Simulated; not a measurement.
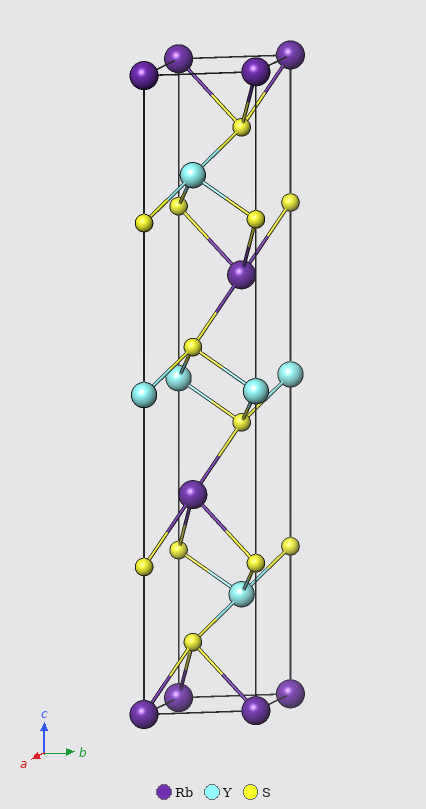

Ball-and-stick representation of a periodic structure, projected slightly off an axis. The conventional unit cell is drawn as a box.

Lattice parameters: a = 4.04 Å, b = 4.04 Å, c = 22.83 Å, α = 90.00°, β = 90.00°, γ = 120.00°.

Q: Count the atoms and give the formula.

A: RbYS₂. The cell holds 3 Rb, 3 Y, 6 S, counting shared atoms by their share.

Q: What kind of lattice is this?

A: Rhombohedral (trigonal R) lattice; the crystal system is trigonal.

Q: What is the dimensionality of the bonded network?

A: With all bonds counted the structure is a three-dimensional framework. Leaving out the bonds to Rb, what remains is YS2 layers parallel to (001).

The cell started as a measured structure from the Crystallography Open Database. Earlier steps of the study may have refined or changed the cell and positions. An electronic-structure calculation with the program was run on it.

Run time: the PBEsol single point behind this (4 atoms in its input) needed 12 s on one thread (processor not recorded). The command was `dft run input.yaml --threads 1 --pin off --max-ram 1228MiB --backend cpu --events-out ev --progress --plain --runs-dir out`. The program was a development build.
